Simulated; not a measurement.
System: MgSe.

```xyz
4
Lattice="4.2098 0.0000 0.0000 -2.1049 3.6458 0.0000 0.0000 0.0000 6.7871" Properties=species:S:1:pos:R:3 pbc="T T T"
Mg    2.1049    1.2153    3.3800
Mg    0.0000    2.4306    6.7736
Se    2.1049    1.2153    5.9522
Se    0.0000    2.4306    2.5587
```

Space group P6₃mc; a cell that goes back to a database of computed crystals (as listed there, or changed since), not necessarily the ambient phase; started from the database structure prototype, which need not be the ambient phase.

These are results of DFT, r2SCAN+rVV10, plane waves, PAW, not measurements.

### What will maps of the valence pseudo-density and electron localisation function show?

Mg–Se (2.57 Å): the density is about 0.35 e/Å³ at the midpoint; the ELF peaks at about 0.85 in the valence shell of Se, 1.2 Å from its nucleus, and falls to about 0.05 next to Mg: a closed-shell, largely ionic contact.

### Does the calculation make it a metal, or give it a gap?

It is gapped, with a Kohn–Sham gap of 3.3 eV at the computed k-points (the band edges may lie off the mesh, which would make the gap smaller).

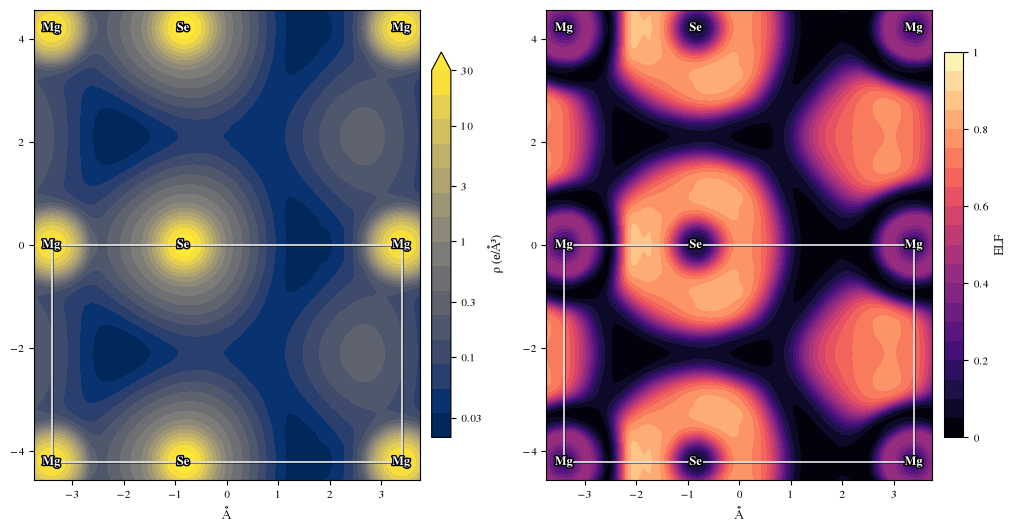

Computed valence pseudo-density and electron localisation function on the (11̄0) plane of the conventional cell, in this order. 

Timing: the r2SCAN+rVV10 relaxation behind this (4 atoms in its input) took 21 s on 2 threads of AMD EPYC 7R13 (Zen 3), with a peak memory of 0.9 GiB. The command was `dft run input.yaml --threads 2 --pin off --max-ram 20275MiB --backend cpu --events-out ev --progress --plain --runs-dir out`. The host was shared, and the program was a development build.
